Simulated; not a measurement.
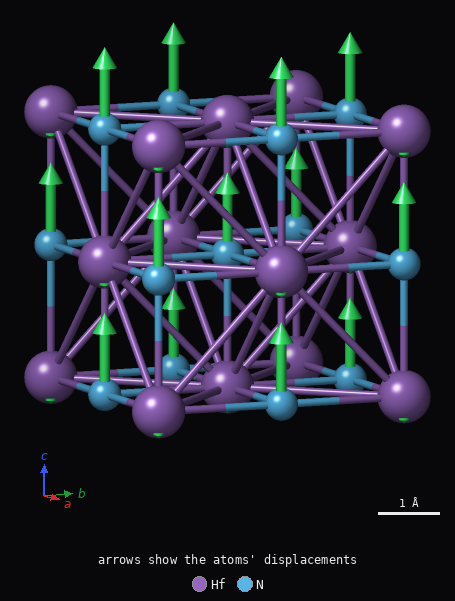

The lowest optical mode of a crystal of HfN relaxed at 16 GPa, space group Fm-3m (No. 225), at the zone centre. The green arrows are the displacements of the atoms (eigenvector over the root of the mass), of arbitrary overall length and sign. A ball-and-stick model of the conventional cell (4 times the calculation's cell), seen slightly off an axis. Lengths and directions refer to the drawn axes.

These are results of an electronic-structure code, DFT PBEsol, scalar-relativistic, plane waves, PAW, not measurements.

The input:
```yaml
crystal:
  lattice:
    - [0.0, 2.2134303905, 2.2134303905]
    - [2.2134303905, 0.0, 2.2134303905]
    - [2.2134303905, 2.2134303905, 0.0]
  atoms:
    - { symbol: Hf, position: [0.0, 0.0, 0.0] }
    - { symbol: "N", position: [0.5, 0.5, 0.5] }
basis:
  ecutwfc: 420
kpoints:
  mp_grid: { grid: [16, 16, 16] }
hamiltonian:
  xc: pbesol
scf:
  occupations: { method: fermi_dirac, width: 0.15 }
output:
  eigenvalues: true
phonons:
  method: dfpt
  eigenvectors: true
```

Launched with:
```bash
dft run input.yaml --threads 1 --pin off --max-ram 3072MiB --backend cpu --events-out ev --progress --plain --runs-dir out
```

The frequencies depend somewhat on the k-mesh and the smearing.

Q: Is this crystal at a minimum with respect to the drawn distortion?

A: Yes: this softest mode has a real frequency, and so have all others here. That speaks for this wave vector alone: the rest of the zone isn't judged here. This is the T₁u mode (triply degenerate; one member of the set is drawn) at 16.5 THz, the only optical level, infrared-active by symmetry. The N sublattice moves against the Hf sublattice, along c; it stretches short Hf–N bonds (2.21 Å); the kinetic energy is shared as N 93 %, Hf 7 %. In this calculation the crystal has no gap, so free carriers would screen its infrared response.

Run time: the PBEsol phonon run behind this took 49 s of wall time on one thread of AMD EPYC 7R43 (Zen 3), with a peak memory of 0.83 GiB. The host was shared, and the program was a development build.
